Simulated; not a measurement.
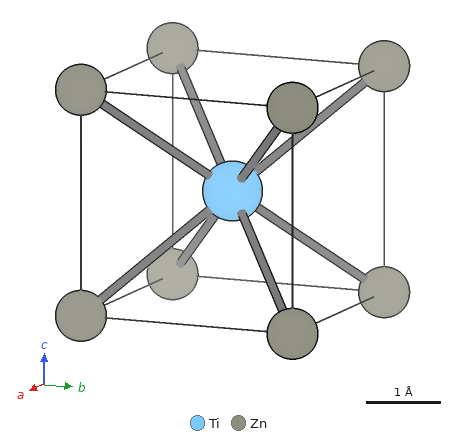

This ball-and-stick model is shown slightly off an axis. Atoms at the boundary of the conventional unit cell (the box) are drawn once for each face, edge or corner they touch. Cell: a = 3.128 Å, b = 3.128 Å, c = 3.128 Å, α = 90.00°, β = 90.00°, γ = 90.00°.

Its composition is TiZn. The atoms follow space group Pm-3m (No. 221); the Bravais lattice is primitive cubic. Among the common structure types it is caesium chloride (CsCl, B2) type. With Z = 1, the cell contains 1 Ti, 1 Zn. Each Ti has eight Zn in a cubic arrangement at about 2.7 Å. The Zn atoms are each bonded to eight Ti in a cubic arrangement at about 2.7 Å. Some metal-metal contacts may not be counted. The bonds build a three-dimensional framework.

It goes back to a structure listed in the Materials Project, with elements exchanged, so it need not be a known form of the compound. The cell was then strained or its atoms displaced on purpose. An electronic-structure calculation with the program was run on it.

Run time: the PBE single point behind this (2 atoms in its input) took 2.6 s of wall time on one thread (processor not recorded). The program was a development build.
